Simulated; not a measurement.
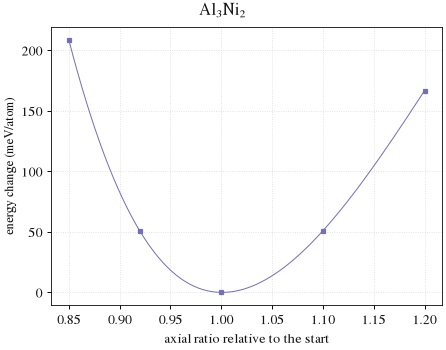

The plot gives the computed energy change against relative axial ratio for Al₃Ni₂, space group P-3m1 (No. 164).

Starting cell:
```yaml
crystal:
  lattice:
    - [4.00314, 0.00000, 0.00000]
    - [-2.00157, 3.46682, 0.00000]
    - [0.00000, 0.00000, 4.85946]
  atoms:
    - { symbol: Al, position: [0.00000, 0.00000, 0.00000] }
    - { symbol: Al, position: [0.33333, 0.66667, 0.64778] }
    - { symbol: Al, position: [0.66667, 0.33333, 0.35222] }
    - { symbol: Ni, position: [0.33333, 0.66667, 0.14557] }
    - { symbol: Ni, position: [0.66667, 0.33333, 0.85443] }
```

Method: deformation of a crystal at fixed volume, lengths along the axis scaled against those across it, fractional coordinates fixed, by plane-wave density functional theory with PAW datasets, free energies less that of the undisturbed cell; scalar-relativistic. Level: PBEsol, no spin polarisation.

- wave cutoff: 420 eV
- k mesh: 18×18×12
- occupations: Gaussian
- smearing width: 0.15 eV
- k shift: (0, 0, 0) (mesh steps)
- start: relaxed
- path: axial
- axis direction: (0, 0, 1) (Cartesian unit vector)

**At which relative axial ratio is the energy change least?**

The lowest computed point is at relative axial ratio 1.00 (0 meV/atom).

Keep in mind: no spin polarisation, a magnetic state may lie lower; the atomic fractions, and in a volume scan the shape, are frozen while scaling, which makes layered, chain and framework solids too stiff.

The computed values:

| axial ratio relative to the start | energy change (meV/atom) |
| --- | --- |
| 0.85 | 209 |
| 0.92 | 51 |
| 1.00 | 0 |
| 1.10 | 51 |
| 1.20 | 167 |

Run times: 5 of the runs behind this (PBEsol single point; inputs of 5 atoms) needed 35 to 51 s of wall time each (median 38 s), on one thread of Arm Neoverse V2. Launch command: `dft run input.yaml --threads 1 --pin off --max-ram 2560MiB --backend cpu --events-out ev --progress --plain --runs-dir out`. The hosts were shared with other jobs. The program was a development build.
